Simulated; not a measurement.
Structure: a (110) slab cut from SiC (F-43m), ended by SiC planes, 40 atoms in the cell, the slab at its places in the relaxed adsorbed structure; a = 6.19 Å, b = 8.76 Å, c = 27.33 Å, α = 90.00°, β = 90.00°, γ = 90.00°.

Method: DFT PBE, scalar-relativistic, plane waves, PAW, no spin polarisation, 3×2×1 k mesh, 420 eV cutoff, Gaussian smearing of 0.05 eV.

What does the potential across the slab give for the work function?

The work function is 4.82 eV at the right face and 4.96 eV at the left. The vacuum levels differ by 0.14 eV, so the slab carries a dipole along its normal. The outermost atoms are 6.2 Å apart, which leaves 21.2 Å of vacuum in a cell 27.3 Å high.

The atoms aren't at rest in this cell (largest force 3.4 eV/Å), so the relaxed material can differ.

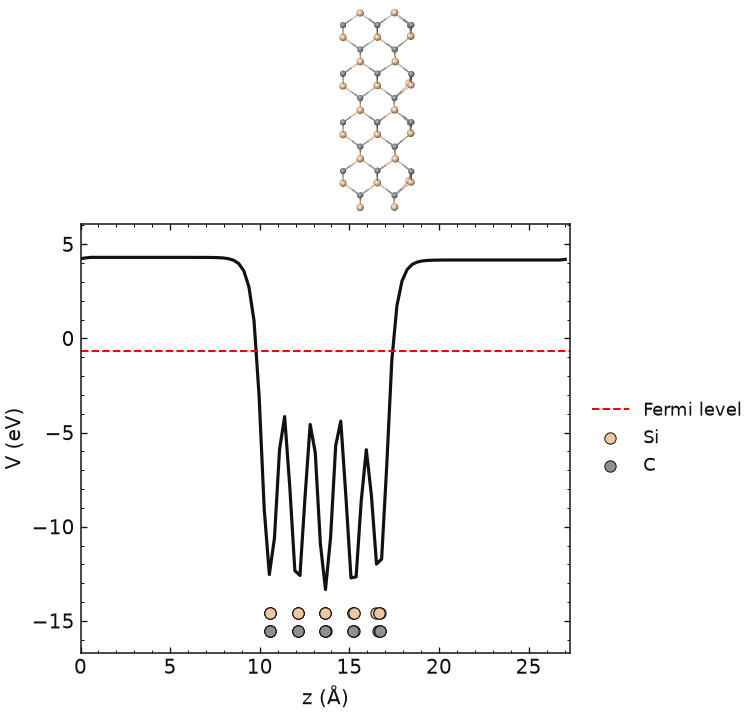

Plane-averaged electrostatic potential energy of an electron across the slab; circles at the bottom mark the heights of the atoms. The structure is drawn too.

The PBE single point behind this (40 atoms in its input) needed 25 s (wall time) on 4 threads of Intel Xeon Platinum 8375C (Ice Lake), with a peak memory of 2.9 GiB. The host was shared with other jobs. The program was a development build.
